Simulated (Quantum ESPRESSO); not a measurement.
# TiS2 (P-3m1) in Quantum ESPRESSO: reference runs

How does TiS2 come out in PBE? The cell is run as given and disturbed.

Program: Quantum ESPRESSO 7.5. These are calculated values, not measurements. Logs are shortened: lines on timing, memory, paths and dates and some standing lists are left out, and cuts for length are marked.

## Step 1: Starting point

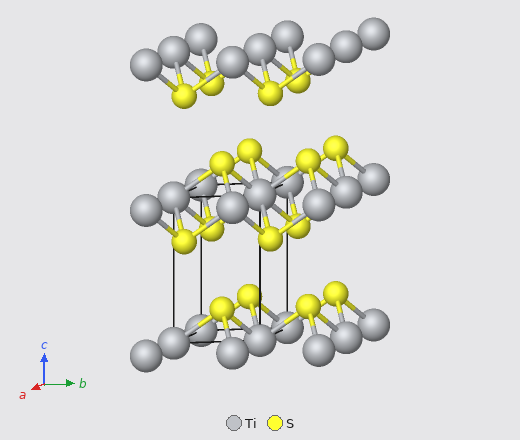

The structure, seen slightly off an axis (titanium light grey, sulfur yellow).

## Step 2: Single point, PBE

Contents of pw.in:

```
&CONTROL
  calculation = 'scf'
  prefix = 'pwscf'
  outdir = './tmp'
  pseudo_dir = './pseudo'
  tprnfor = .true.
  tstress = .true.
  disk_io = 'low'
/
&SYSTEM
  ibrav = 0
  nat = 3
  ntyp = 2
  ecutwfc = 55
  ecutrho = 440
  nbnd = 19
  occupations = 'smearing'
  smearing = 'fd'
  degauss = 0.00367493
/
&ELECTRONS
  conv_thr = 6d-10
  electron_maxstep = 120
  mixing_beta = 0.5
/
ATOMIC_SPECIES
Ti    47.8670 ti_pbe_v1.4.uspp.F.UPF
S     32.0600 s_pbe_v1.4.uspp.F.UPF
CELL_PARAMETERS angstrom
   3.4120000000    0.0000000000    0.0000000000
  -1.7060000000    2.9548786777    0.0000000000
   0.0000000000    0.0000000000    5.6950000000
ATOMIC_POSITIONS crystal
Ti     0.0000000000    0.0000000000    0.0000000000
S      0.6666666667    0.3333333333    0.7500000000
S      0.3333333333    0.6666666667    0.2500000000
K_POINTS automatic
9 9 5 0 0 0
```

Contents of pp_density.in:

```
&INPUTPP
  prefix = 'pwscf'
  outdir = './tmp'
  filplot = 'density.dat'
  plot_num = 0
/
&PLOT
  nfile = 1
  filepp(1) = 'density.dat'
  iflag = 3
  output_format = 6
  fileout = 'density.cube'
/
```

Contents of pp_potential.in:

```
&INPUTPP
  prefix = 'pwscf'
  outdir = './tmp'
  filplot = 'potential.dat'
  plot_num = 11
/
&PLOT
  nfile = 1
  filepp(1) = 'potential.dat'
  iflag = 3
  output_format = 6
  fileout = 'potential.cube'
/
```

Potentials or basis: SSSP 1.3 efficiency PBE.

Run with:

```sh
OMP_NUM_THREADS=1 pw.x -in pw.in > pw.out
OMP_NUM_THREADS=1 pp.x -in pp_density.in > pp_density.out
OMP_NUM_THREADS=1 pp.x -in pp_potential.in > pp_potential.out
```

pw.out:

```text
This program is part of the open-source Quantum ESPRESSO suite
     for quantum simulation of materials; please cite
         "P. Giannozzi et al., J. Phys.:Condens. Matter 21 395502 (2009);
         "P. Giannozzi et al., J. Phys.:Condens. Matter 29 465901 (2017);
         "P. Giannozzi et al., J. Chem. Phys. 152 154105 (2020);
     in publications or presentations arising from this work. More details at

     Message from routine setup:
     using ibrav=0 with symmetry is DISCOURAGED, use correct ibrav instead

     G-vector sticks info
     --------------------
     sticks:   dense  smooth     PW     G-vecs:    dense   smooth      PW
     Sum        1261     637    187                60419    21411    3465

     Using Slab Decomposition

     bravais-lattice index     =            0
     lattice parameter (alat)  =       6.4477  a.u.
     unit-cell volume          =     387.4708 (a.u.)^3
     number of atoms/cell      =            3
     number of atomic types    =            2
     number of electrons       =        24.00
     number of Kohn-Sham states=           19
     kinetic-energy cutoff     =      55.0000  Ry
     charge density cutoff     =     440.0000  Ry
     scf convergence threshold =      6.0E-10
     mixing beta               =       0.5000
     number of iterations used =            8  plain     mixing
     Exchange-correlation=  SLA  PW   PBX  PBC
                           (   1   4   3   4   0   0   0)

     celldm(1)=   6.447746  celldm(2)=   0.000000  celldm(3)=   0.000000
     celldm(4)=   0.000000  celldm(5)=   0.000000  celldm(6)=   0.000000

     crystal axes: (cart. coord. in units of alat)
               a(1) = (   1.000000   0.000000   0.000000 )
               a(2) = (  -0.500000   0.866025   0.000000 )
               a(3) = (   0.000000   0.000000   1.669109 )

     reciprocal axes: (cart. coord. in units 2 pi/alat)
               b(1) = (  1.000000  0.577350 -0.000000 )
               b(2) = (  0.000000  1.154701  0.000000 )
               b(3) = (  0.000000 -0.000000  0.599122 )

     PseudoPot. # 1 for Ti read from file:
     ti_pbe_v1.4.uspp.F.UPF
     Pseudo is Ultrasoft + core correction, Zval = 12.0
     Generated by new atomic code, or converted to UPF format
     Using radial grid of  851 points,  6 beta functions with:
                l(1) =   0
                l(2) =   0
                l(3) =   1
                l(4) =   1
                l(5) =   2
                l(6) =   2
     Q(r) pseudized with  6 coefficients,  rinner =    1.000   1.000   1.000
                                                       1.000   1.000

     PseudoPot. # 2 for S  read from file:
     s_pbe_v1.4.uspp.F.UPF
     Pseudo is Ultrasoft + core correction, Zval =  6.0
     Generated by new atomic code, or converted to UPF format
     Using radial grid of  907 points,  6 beta functions with:
                l(1) =   0
                l(2) =   0
                l(3) =   1
                l(4) =   1
                l(5) =   2
                l(6) =   2
     Q(r) pseudized with  8 coefficients,  rinner =    1.300   1.300   1.300
                                                       1.300   1.300

     atomic species   valence    mass     pseudopotential
     Ti               12.00    47.86700     Ti( 1.00)
     S                 6.00    32.06000     S ( 1.00)

     12 Sym. Ops., with inversion, found

   Cartesian axes

     site n.     atom                  positions (alat units)
         1        Ti     tau(   1) = (   0.0000000   0.0000000   0.0000000  )
         2        S      tau(   2) = (   0.5000000   0.2886751   1.2518318  )
         3        S      tau(   3) = (  -0.0000000   0.5773503   0.4172773  )

     number of k points=    50  Fermi-Dirac smearing, width (Ry)=  0.0037
                       cart. coord. in units 2pi/alat
        k(    1) = (   0.0000000   0.0000000   0.0000000), wk =   0.0049383
        k(    2) = (   0.0000000   0.0000000   0.1198244), wk =   0.0098765
        k(    3) = (   0.0000000   0.0000000   0.2396488), wk =   0.0098765
        k(    4) = (   0.0000000   0.1283001   0.0000000), wk =   0.0296296
        k(    5) = (   0.0000000   0.1283001   0.1198244), wk =   0.0296296
        k(    6) = (   0.0000000   0.1283001   0.2396488), wk =   0.0296296
[... 42 lines left out ...]
        k(   49) = (  -0.2222222   0.5132002  -0.1198244), wk =   0.0592593
        k(   50) = (  -0.2222222   0.5132002  -0.2396488), wk =   0.0592593

     Dense  grid:    60419 G-vectors     FFT dimensions: (  45,  45,  72)

     Smooth grid:    21411 G-vectors     FFT dimensions: (  32,  32,  54)

     Check: negative core charge=   -0.000002

     Initial potential from superposition of free atoms

     starting charge      22.9999, renormalised to      24.0000

     negative rho (up, down):  1.222E-03 0.000E+00
     Starting wfcs are   18 randomized atomic wfcs +    1 random wfcs

     Self-consistent Calculation

     iteration #  1     ecut=    55.00 Ry     beta= 0.50
     Davidson diagonalization with overlap
     ethr =  1.00E-02,  avg # of iterations =  5.2

     Threshold (ethr) on eigenvalues was too large:
     Diagonalizing with lowered threshold

     Davidson diagonalization with overlap
     ethr =  7.50E-04,  avg # of iterations =  1.7

     negative rho (up, down):  1.217E-03 0.000E+00

     total energy              =    -167.67781834 Ry
     estimated scf accuracy    <       0.21004767 Ry

     iteration #  2     ecut=    55.00 Ry     beta= 0.50
     Davidson diagonalization with overlap
     ethr =  8.75E-04,  avg # of iterations =  2.1

     negative rho (up, down):  9.296E-04 0.000E+00

     total energy              =    -167.72962370 Ry
     estimated scf accuracy    <       0.01252146 Ry

     iteration #  3     ecut=    55.00 Ry     beta= 0.50
     Davidson diagonalization with overlap
     ethr =  5.22E-05,  avg # of iterations =  4.3

     negative rho (up, down):  7.415E-04 0.000E+00

     total energy              =    -167.73034702 Ry
     estimated scf accuracy    <       0.00352852 Ry

     iteration #  4     ecut=    55.00 Ry     beta= 0.50
     Davidson diagonalization with overlap
     ethr =  1.47E-05,  avg # of iterations =  3.1

     negative rho (up, down):  6.476E-04 0.000E+00

     total energy              =    -167.73043633 Ry
     estimated scf accuracy    <       0.01161488 Ry

     iteration #  5     ecut=    55.00 Ry     beta= 0.50
     Davidson diagonalization with overlap
     ethr =  1.47E-05,  avg # of iterations =  1.4

     negative rho (up, down):  6.208E-04 0.000E+00

     total energy              =    -167.73150205 Ry
     estimated scf accuracy    <       0.00016711 Ry

     iteration #  6     ecut=    55.00 Ry     beta= 0.50
     Davidson diagonalization with overlap
     ethr =  6.96E-07,  avg # of iterations =  3.7
[... 15 lines left out ...]
     iteration #  8     ecut=    55.00 Ry     beta= 0.50
     Davidson diagonalization with overlap
     ethr =  2.87E-09,  avg # of iterations =  4.2

     negative rho (up, down):  6.103E-04 0.000E+00

     total energy              =    -167.73156116 Ry
     estimated scf accuracy    <       0.00000052 Ry

     iteration #  9     ecut=    55.00 Ry     beta= 0.50
     Davidson diagonalization with overlap
     ethr =  2.18E-09,  avg # of iterations =  1.7

     negative rho (up, down):  6.105E-04 0.000E+00

     total energy              =    -167.73156118 Ry
     estimated scf accuracy    <       0.00000005 Ry

     iteration # 10     ecut=    55.00 Ry     beta= 0.50
     Davidson diagonalization with overlap
     ethr =  2.00E-10,  avg # of iterations =  2.3

     negative rho (up, down):  6.105E-04 0.000E+00

     total energy              =    -167.73156119 Ry
     estimated scf accuracy    <          2.4E-09 Ry

     iteration # 11     ecut=    55.00 Ry     beta= 0.50
     Davidson diagonalization with overlap
     ethr =  1.02E-11,  avg # of iterations =  3.1

     negative rho (up, down):  6.105E-04 0.000E+00

     End of self-consistent calculation

          k = 0.0000 0.0000 0.0000 (  2695 PWs)   bands (ev):

   -49.8346 -26.0609 -26.0171 -26.0171  -5.9419  -4.2605   2.4819   5.0424
     5.0424   7.7821   7.8782   7.8782   8.3042   8.3042   8.7186  11.2517
    11.2517  13.8649  14.6716

          k = 0.0000 0.0000 0.1198 (  2683 PWs)   bands (ev):

   -49.8346 -26.0609 -26.0171 -26.0171  -5.8453  -4.4343   2.8554   5.0575
     5.0575   6.9527   7.8152   7.8152   8.2987   8.2987   9.0601  11.3542
    11.3542  13.9926  15.1780

          k = 0.0000 0.0000 0.2396 (  2684 PWs)   bands (ev):

   -49.8346 -26.0610 -26.0171 -26.0171  -5.6233  -4.7730   3.7337   5.0828
     5.0828   5.6891   7.7184   7.7184   8.2883   8.2883   9.2797  11.5211
    11.5211  14.2905  15.9534

          k = 0.0000 0.1283 0.0000 (  2681 PWs)   bands (ev):

   -49.8332 -26.0579 -26.0322 -26.0205  -5.7977  -4.2304   2.6613   4.7874
     5.0924   6.8167   7.3015   7.7493   8.4452   8.8199   8.9698  11.0105
    11.2002  14.6360  15.2693

          k = 0.0000 0.1283 0.1198 (  2678 PWs)   bands (ev):

   -49.8332 -26.0579 -26.0322 -26.0205  -5.7051  -4.3893   2.9899   4.7930
     5.0817   6.6523   7.1807   7.3356   8.4523   8.8244   9.3126  11.0781
    11.1282  14.6688  15.7804

          k = 0.0000 0.1283 0.2396 (  2674 PWs)   bands (ev):

   -49.8332 -26.0580 -26.0322 -26.0205  -5.4870  -4.7108   3.7977   4.5878
     5.1114   6.2149   6.6664   7.2479   8.4607   8.8021   9.5714  11.0836
    11.2883  14.9344  16.4939

          k = 0.0000 0.2566 0.0000 (  2671 PWs)   bands (ev):

   -49.8297 -26.0703 -26.0502 -26.0292  -5.3988  -4.1568   3.1652   4.2924
     5.1941   5.2603   6.6927   7.2337   8.3017   9.2091   9.3311  11.0894
    11.2342  15.3430  16.1635

          k = 0.0000 0.2566 0.1198 (  2677 PWs)   bands (ev):

   -49.8297 -26.0703 -26.0503 -26.0292  -5.3259  -4.2646   3.2644   4.4261
     5.0644   5.1439   6.7940   7.2852   8.2146   9.2593   9.6453  10.7727
    11.0245  15.1107  16.0131
[... 223 lines left out ...]
          k =-0.1111 0.3208-0.2396 (  2676 PWs)   bands (ev):

   -49.8271 -26.0947 -26.0452 -26.0398  -4.7789  -4.4406   3.4542   4.0774
     5.0288   5.3503   5.9400   6.3706   8.5725   9.1151   9.7006  10.9231
    11.0971  15.4956  16.2646

          k =-0.1111 0.4491-0.1198 (  2662 PWs)   bands (ev):

   -49.8238 -26.1270 -26.0515 -26.0374  -4.4343  -4.1765   3.1166   3.8421
     4.8646   5.1050   5.5928   5.8257   8.5087   9.2698   9.5995  11.0938
    11.8358  14.5487  16.0017

          k =-0.1111 0.4491-0.2396 (  2661 PWs)   bands (ev):

   -49.8238 -26.1270 -26.0515 -26.0374  -4.3377  -4.2686   3.0102   3.5103
     5.0026   5.2638   5.8273   6.0695   8.3833   9.2744   9.6022  10.9835
    11.7734  14.3372  15.6399

          k =-0.2222 0.5132-0.1198 (  2662 PWs)   bands (ev):

   -49.8220 -26.1247 -26.0769 -26.0338  -4.1661  -4.1002   3.1465   3.6801
     4.4757   5.0009   5.3354   5.6325   8.8828   9.3169   9.5554  10.7913
    11.4881  14.8429  16.2298

          k =-0.2222 0.5132-0.2396 (  2662 PWs)   bands (ev):

   -49.8220 -26.1247 -26.0769 -26.0338  -4.1698  -4.0892   3.0932   3.4505
     4.6044   4.8942   5.5685   5.8145   8.7547   9.2467   9.4977  10.9500
    11.7877  14.8250  15.9047

     the Fermi energy is     7.8138 ev

!    total energy              =    -167.73156120 Ry
     estimated scf accuracy    <          3.1E-10 Ry
     smearing contrib. (-TS)   =      -0.00037294 Ry
     internal energy E=F+TS    =    -167.73118825 Ry

     The total energy is F=E-TS. E is the sum of the following terms:
     one-electron contribution =     -77.53326834 Ry
     hartree contribution      =      46.80564839 Ry
     xc contribution           =     -34.90649365 Ry
     ewald contribution        =    -102.09707466 Ry

     convergence has been achieved in  11 iterations

     negative rho (up, down):  6.105E-04 0.000E+00

     Forces acting on atoms (cartesian axes, Ry/au):

     atom    1 type  1   force =     0.00000000    0.00000000    0.00000000
     atom    2 type  2   force =     0.00000000    0.00000000    0.00527334
     atom    3 type  2   force =     0.00000000   -0.00000000   -0.00527334

     Total force =     0.007458     Total SCF correction =     0.000051

     Computing stress (Cartesian axis) and pressure

     negative rho (up, down):  6.105E-04 0.000E+00
          total   stress  (Ry/bohr**3)                   (kbar)     P=        3.42
   0.00000007   0.00000000   0.00000000            0.01        0.00        0.00
   0.00000000   0.00000007   0.00000000            0.00        0.01        0.00
  -0.00000000  -0.00000000   0.00006969           -0.00       -0.00       10.25

=------------------------------------------------------------------------------=
   JOB DONE.
=------------------------------------------------------------------------------=
```

Wall time 48 s (1 thread of Arm Neoverse V2, shared host); peak memory 0.28 GiB.

What came out:

```
Free energy            : -2282.1041 eV
Pressure               : 0.3 GPa
Largest force          : 0.136 eV/Å
Band gap on the k mesh : none (metal or under the smearing width)
```

Forces on the atoms (eV/Å):
```
Ti   0.000  0.000  0.000
S    0.000  0.000  0.136
S    0.000  0.000 -0.136
```

Stress tensor (GPa, compression positive):
```
0.00 0.00 0.00
0.00 0.00 0.00
0.00 0.00 1.03
```

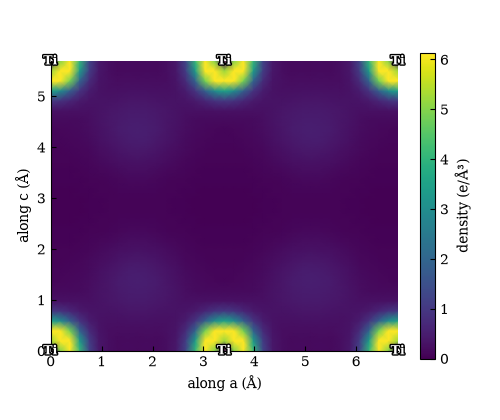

Electron density as the program wrote it (valence pseudo-density) in the ac plane at y = 0.000 (fractional), which holds Ti.

## Step 3: Single point, PBE (atoms moved at random, drawn with an rms of 0.05 Å)

Edit pw.in of step 2 so:

```diff
@@ -7,3 +7,3 @@
   tstress = .true.
-  disk_io = 'low'
+  disk_io = 'nowf'
 /
@@ -33,5 +33,5 @@
 ATOMIC_POSITIONS crystal
-Ti     0.0000000000    0.0000000000    0.0000000000
-S      0.6666666667    0.3333333333    0.7500000000
-S      0.3333333333    0.6666666667    0.2500000000
+Ti     0.0177960000   -0.0027280000   -0.0002240000
+S      0.6694040000    0.3326510000    0.7494590000
+S      0.3398290000    0.6595270000    0.2555370000
 K_POINTS automatic
```

Potentials or basis: SSSP 1.3 efficiency PBE.

Run with:

```sh
OMP_NUM_THREADS=1 pw.x -in pw.in > pw.out
```

Run time: 2.3 min. Hardware: 1 thread of Arm Neoverse V2, shared host; peak memory 0.39 GiB.

Results (log left out):

```
Free energy            : -2282.0913 eV
Pressure               : -0.6 GPa
Largest force          : 0.455 eV/Å
Band gap on the k mesh : none (metal or under the smearing width)
```

Forces in eV/Å, atoms in the order of the input:
```
Ti  -0.061 -0.008  0.215
S    0.112 -0.047  0.234
S   -0.050  0.055 -0.449
```

Stress tensor (GPa, compression positive):
```
-0.75  0.19 -0.61
 0.19 -0.57  0.38
-0.61  0.38 -0.45
```

Levels at points of the mesh, in eV from the Fermi level:
| k point | band 8 | band 9 | band 10 | band 11 | band 12 | band 13 | band 14 | band 15 | band 16 | band 17 |
| --- | --- | --- | --- | --- | --- | --- | --- | --- | --- | --- |
| (0.00, 0.00, 0.00) | -2.70 | -2.67 | -0.01 | 0.04 | 0.06 | 0.56 | 0.58 | 0.89 | 3.33 | 3.41 |
